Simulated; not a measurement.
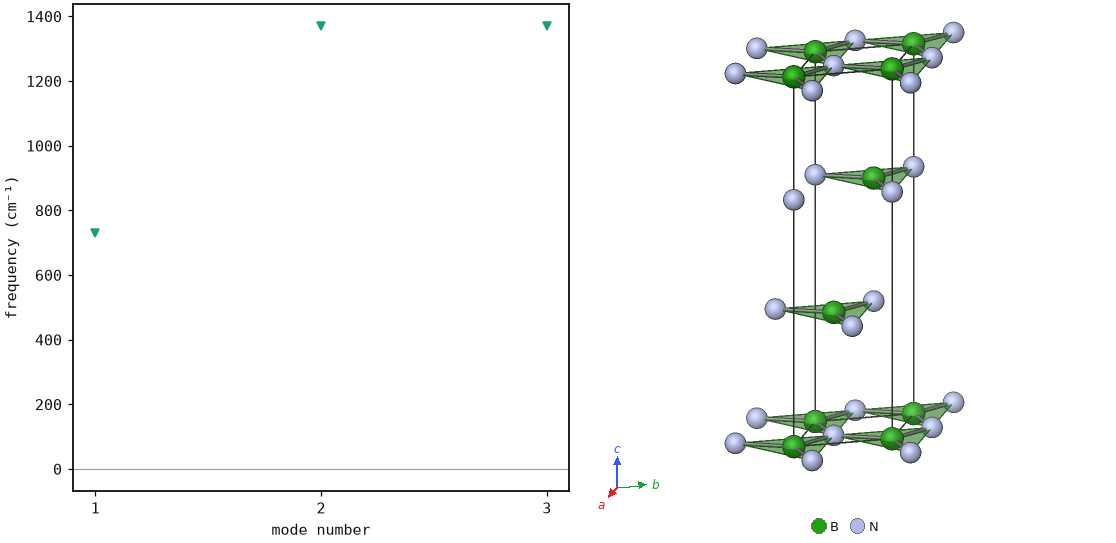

How it was computed, with an electronic-structure code: harmonic phonon frequencies at the zone centre with atoms at rest in the given cell, without the long-range term of polar modes, the three translations left out, imaginary frequencies are negative; plane waves with PAW datasets, Γ-centred k mesh. Level: PBE with D3(BJ), no spin polarisation.

- wave cutoff: 420 eV
- k mesh: 12×12×12
- occupations: fixed
- pressure: 3 GPa
- phonon method: linear response

Structure:
```cif
data_structure
_symmetry_space_group_name_H-M 'P 1'
_symmetry_Int_Tables_number 1
_cell_length_a 3.3982
_cell_length_b 3.3982
_cell_length_c 3.3982
_cell_angle_alpha 43.151
_cell_angle_beta 43.151
_cell_angle_gamma 43.151
_cell_volume 16.64
loop_
_atom_site_label
_atom_site_type_symbol
_atom_site_fract_x
_atom_site_fract_y
_atom_site_fract_z
_atom_site_occupancy
B1 B 0.99989 0.99989 0.99989 1
N1 N 0.33254 0.33254 0.33254 1
```

**Figure.** Zone-centre optical phonon frequencies (the three acoustic modes are left out) for BN, space group R3m (No. 160). The conventional cell is drawn beside the plot.

No frequency is imaginary, so the structure is stable to these displacements (zone-boundary modes weren't tested here). The highest mode lies at 1370.6 cm⁻¹ (without the field of polar modes). The optical modes lie at 730.8, 1370.6 (×2) cm⁻¹.

The PBE+D3(BJ) phonon run behind this took 39 s on one thread of Arm Neoverse V2, with a peak memory of 0.48 GiB. Command: `dft run input.yaml --threads 1 --pin off --max-ram 3072MiB --backend cpu --events-out ev --progress --plain --runs-dir out`. The host was shared, so the time is rough. The program was a development build.
